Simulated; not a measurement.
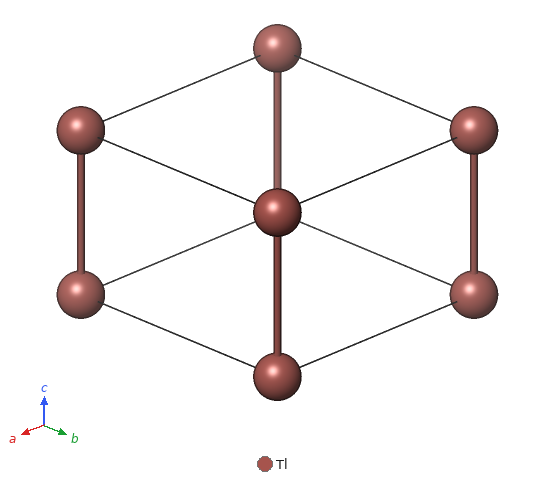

This ball-and-stick model is shown along [111]. The parallelepiped is the conventional unit cell.

Cell parameters: a = 4.481 Å, b = 4.481 Å, c = 2.913 Å, α = 90.00°, β = 90.00°, γ = 90.00°.

A stick is drawn for Tl–Tl up to 3.26 Å (cut-off distances).

The composition is Tl.

Q: What lattice type does the structure have?

A: Body-centred tetragonal.

Q: What kind of network do the bonds form?

A: The bonds build Tl chains along [001].

Its origin is a structure as deposited in the Crystallography Open Database. The cell was then strained or its atoms displaced on purpose. It went into a calculation with the program.

Time and hardware: a run of the PBEsol single point behind this took 11 s of wall time on one thread of Arm Neoverse V2, with a peak memory of 0.44 GiB. The host was shared, so the time is rough. The program was a development build.
